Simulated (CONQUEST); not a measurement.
Ca: density-of-states run

Ca (2 atoms in the cell), computed with Kohn-Sham DFT of a periodic cell, PBE, PseudoDojo NC PBEsol, no spin polarisation (CONQUEST 1.3).

The structure derives from a Materials Project entry. It belongs to a series of runs on one base structure; here: atoms of the box moved at random by about 0.05 A.

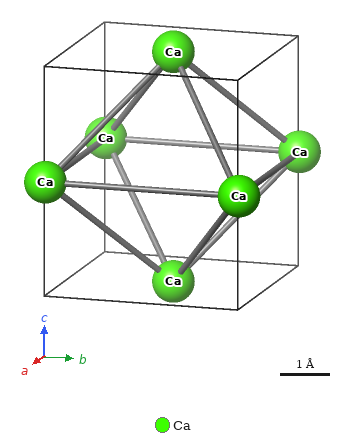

The structure as given in the input (ball-and-stick view of the cell of the calculation, seen slightly off an axis).

## The input
```
IO.Title Ca
IO.Coordinates coords.dat
IO.FractionalAtomicCoords T
IO.Iprint 2
IO.Iprint_init 1
General.NumberOfSpecies 1
General.PseudopotentialType hamann
General.DistanceUnits A
General.FunctionalType 101
General.DifferentFunctional T
AtomMove.TypeOfRun static
AtomMove.FullStress T
Grid.GridCutoff 80
DM.SolutionMethod diagon
Diag.MPMesh T
Diag.GammaCentred T
Diag.MPMeshX 5
Diag.MPMeshY 5
Diag.MPMeshZ 4
Diag.kT 0.00099223
minE.SCTolerance 1e-6
SC.MaxIters 100
IO.AtomChargeOutput T
IO.writeDOS T
IO.write_proj_DOS T
IO.DumpChargeDensity T
IO.DumpESPot T
%block ChemicalSpeciesLabel
1 40.080 Ca
%endblock
```

Launched with:
```bash
Conquest, then PostProcessCQ with the Process lines added to Conquest_input
```

## Output
```
Simulation cell dimensions:     4.1930 A  x     4.2035 A  x     4.8907 A

      Atomic coordinates (A )
         Atom         X         Y         Z  Species
            1    0.0635    0.0752    4.6019        1
            2    3.9130    4.0504    9.2157        1

         Monkhorst-Pack mesh:   5 x   5 x   4 gamma-centred
        This calculation includes non-local pseudopotentials,
         with a maximum core radius of      9.72104605

    Job title: Ca
    Job to be run: static calculation

    Ground state search:
      Support functions represented with PAO basis
      1:1 PAO to SF mapping
      Non-spin-polarised electrons
      Solving for the K matrix using diagonalisation
      Using Fermi-Dirac smearing

    Integration grid size:     32 x   32 x   40

    Integration grid spacing:  0.131 A  x 0.131 A  x 0.122 A

    Number of species:  1
    --------------------------------------------------------
    |   #  mass (au)  Charge (e)  SF Rad (A )  NSF  Label  |
    --------------------------------------------------------
    |   1     40.080      10.000        5.386   13  Ca     |
    --------------------------------------------------------
          SCF tolerance:                 0.00000100
          SCF iterations:               100

    The functional used will be GGA PBE96

           radial cut-off to be used is taken to be max PAO cut-off radius for this species:    9.721046

           greatest ang. mom. for making density from PAOs:  2
    Minimum blocs/proc is      640. Maximum blocs/proc is      640
    set_atom_dens: In set_atomic_density, electrons :      20.000000000000
 matrix_size & matrix_size_padH =           26          26

    Screened ion int: energy:     -56.611566555002 Ha

    new_SC_potl: Starting.  Tolerance:  0.10000E-05

    PulayMixSC: Starting Pulay mixing, A_up =  0.500 A_dn =  0.500
    PulayMixSC: Spin non-polarised calculation.
          Harris-Foulkes Energy            :       -77.449713239859506 Ha
          GroundState Energy (E-(1/2)TS)   :       -77.449821987377675 Ha
          Free Energy (E-TS)               :       -77.449930734895858 Ha
          DFT Total Energy                 :       -77.450182440340569 Ha
          Total number of electrons        :        19.999999999999982
    PulayMixSC: Pulay iteration     1 residual:              0.94437E-03
          Harris-Foulkes Energy            :       -77.450083577666732 Ha
          GroundState Energy (E-(1/2)TS)   :       -77.450192142095517 Ha
          Free Energy (E-TS)               :       -77.450300706524288 Ha
          DFT Total Energy                 :       -77.450199193924362 Ha
          Total number of electrons        :        20.000049379738364
    PulayMixSC: Pulay iteration     2 residual:              0.47146E-03
          Harris-Foulkes Energy            :       -77.450203547942920 Ha
          GroundState Energy (E-(1/2)TS)   :       -77.450311767317544 Ha
          Free Energy (E-TS)               :       -77.450419986692168 Ha
          DFT Total Energy                 :       -77.450203035342696 Ha
          Total number of electrons        :        20.000099031291324
    PulayMixSC: Pulay iteration     3 residual:              0.21201E-04
          Harris-Foulkes Energy            :       -77.450203467873905 Ha
          GroundState Energy (E-(1/2)TS)   :       -77.450311498988327 Ha
          Free Energy (E-TS)               :       -77.450419530102749 Ha
          DFT Total Energy                 :       -77.450203452214694 Ha
          Total number of electrons        :        20.000099946656206
    PulayMixSC: Pulay iteration     4 residual:              0.32487E-05
          Harris-Foulkes Energy            :       -77.450203362235470 Ha
          GroundState Energy (E-(1/2)TS)   :       -77.450311387016981 Ha
          Free Energy (E-TS)               :       -77.450419411798492 Ha
          DFT Total Energy                 :       -77.450203360650363 Ha
          Total number of electrons        :        20.000099804173061
    PulayMixSC: Pulay iteration     5 residual:              0.11346E-05
          Harris-Foulkes Energy            :       -77.450203769262217 Ha
          GroundState Energy (E-(1/2)TS)   :       -77.450311803317362 Ha
          Free Energy (E-TS)               :       -77.450419837372507 Ha
          DFT Total Energy                 :       -77.450203769072260 Ha
          Total number of electrons        :        20.000099238485394
    PulayMixSC: Pulay iteration     6 residual:              0.35065E-06
    PulayMixSC: Reached SCF tolerance of  0.35065E-06 after      6 iterations
      | Number of electrons      =        20.000099
      |* band energy as 2Tr[K.H] =       -20.007291075866952 Ha
      |  screened ion-ion energy =       -56.611566555002014 Ha
      |  Ha correction           =         0.017908150871457 Ha
      |  XC correction           =        -0.849254350830037 Ha
      | GS Energy as E-(1/2)TS   =       -77.450311803317362 Ha
      | Free Energy as E-TS      =       -77.450419837372507 Ha
      |* Harris-Foulkes energy   =       -77.450203769262217 Ha
      |* DFT total energy        =       -77.450203769072260 Ha
      |  estimated accuracy      =        -0.000000000189956 Ha
    get_E_and_F: Change in energy during last step of electronic optimisation: -0.40703E-06

    BIBLIOGRAPHY: Please consider citing the following references in the conquest.bib file

    CONQUEST:         Bowler2002pt, Miyazaki2004, Nakata2020
    Basis:            Bowler2019
    DM:               Bowler:2006xr
    Pseudopotentials: Hamann2013, Bowler2019
    XC functional:    Perdew1996

    Warnings written to file Conquest_warnings; please check
```

## File coords.dat
```
    4.1929749200     0.0000000000     0.0000000000
    0.0000000000     4.2034636200     0.0000000000
    0.0000000000     0.0000000000     4.8907049200
2
  0.0080180000   0.0094680000   0.4979290000 1 T T T
  0.4938370000   0.5099020000  -0.0028610000 1 T T T
```

## File PostProcessCQ.log
```
CONQUEST charge density conversion and STM image simulation

D. R. Bowler (UCL) and A. Nakata (NIMS)

  Creating projected density of states (pDOS); also generating DOS

  Calculating density of states (DOS)
    Reading k-points from eigenvalues file, not setting from input file
    Fermi level:     -0.16664 Ha   (=    -4.534 eV)
  Reading bands between   -0.100E+13Ha and    0.100E+13Ha
  Bands     1 to    26 were written out by CONQUEST
  DOS lower limit set by user:     -0.61660 Ha
  DOS upper limit set by user:      0.18340 Ha
  Sigma set by user:     0.002000 Ha
  Dividing DOS into   401 bins of width     0.002040 Ha
 iDOS_low is    7.9999999999999130
  DOS between      -0.625 Ha and Ef integrates to        4.000 electrons
  DOS between      -0.625 Ha and       0.191 Ha integrates to       32.060 electrons

  Calculating projected density of states (DOS)
    Resolving in l
    Producing pDOS for all atoms in cell
  Opening block file: hilbert_make_blk.dat
  Original run on        1 processors
  Results of integrating pDOS between      -0.625 and       0.191 Ha (electrons per atom).
       Atom       Total        l=0        l=1        l=2
          1       2.000      0.760      0.710      0.530
          2       2.000      0.760      0.710      0.530
  Integrated pDOS:       4.000 electrons
```

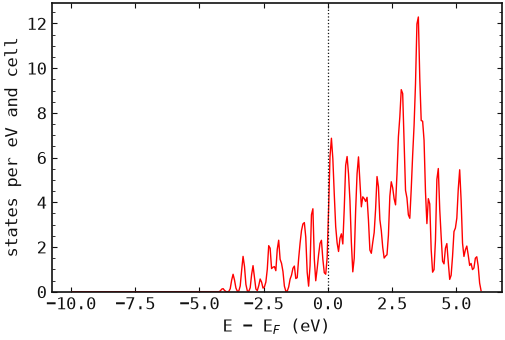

Density of states from the levels on the mesh of the run, whose fine structure reflects that mesh, with energies from the Fermi level of the run. At the top of the window the curve may fall because the computed bands end.

## Key numbers

```csv
quantity,value
outcome,converged
space group (tolerance 0.01 Å),Pmmn (59)
electrons treated,20
free energy,−2107.5333 eV
Fermi energy of the self-consistent step,−4.534 eV
gap on the k-point mesh,none (metallic)
hardware,"1 thread of Intel Xeon @ 2.50GHz (Skylake/Cascade Lake), 16 GiB of memory available, shared host"
wall time,15 s
peak memory,0.27 GiB
```

Further notes kept with the run: read_and_write: Functional in input file differs to pseudopotential but proceeding: 101 -116133. Points of doubt noted for this run: output prints bohr positions as angstrom; potential of other functional; small atomic basis.
